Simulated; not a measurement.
The calculation's input:

```
crystal:
  lattice:
    - [3.8004703723, 0.0, 0.0]
    - [-1.9002351861, 3.2913038887, 0.0]
    - [0.0, 0.0, 7.0790864]
  atoms:
    - { symbol: Te, position: [0.6666666667, 0.3333333333, 0.2265916] }
    - { symbol: Te, position: [0.3333333333, 0.6666666667, 0.7734084] }
    - { symbol: Si, position: [0.0, 0.0, 0.0] }
hamiltonian:
  xc: lda
  pseudopotentials: { kind: paw }
kpoints:
  mp_grid: { grid: [8, 8, 4] }
scf:
  occupations: { method: gaussian, width: 0.05 }
output:
  forces: true
  stress: true
  eigenvalues: true
  write_density: true
  write_potential: true
  elf: true
  volumetric_format: npy
```

Launched as:

```sh
dft run input.yaml --threads 2 --pin off --max-ram 5632MiB --backend cpu --events-out ev --progress --plain --runs-dir out
```

Below, planes, directions and counts refer to the conventional cell (a = 3.80 Å, b = 3.80 Å, c = 7.08 Å, α = 90.00°, β = 90.00°, γ = 120.00°).

Space group P-3m1; a structure from a database of computed crystals, not necessarily the ambient phase; computed pressure about −3 GPa in this cell.

All numbers below come from an electronic-structure code, Kohn-Sham DFT of a periodic cell, LDA, built-in PAW.

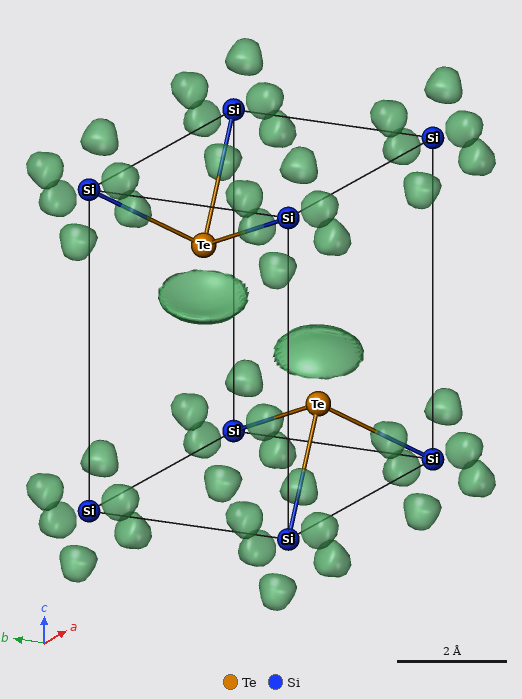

SiTe2. Isosurface of the ELF at 0.75 (green), seen at an oblique angle. Only the valence region is drawn (cores and ρ < 0.01 e/Å³ removed). Sticks mark near contacts.

Core electrons are frozen (PAW), and the valence fields are smoothed inside the atomic spheres.

Question: Identify the bonds, lone pairs and shells in this picture.

Answer: The surface consists of six regions between bonded Si–Te atoms and two lobes on Te, pointing away from the bonds (lone pairs), counted in one cell of 3 atoms. Regions shared between cells count once. Profiles from the grid: Si–Te (2.72 Å): the ELF peaks at about 0.85 between the atoms.
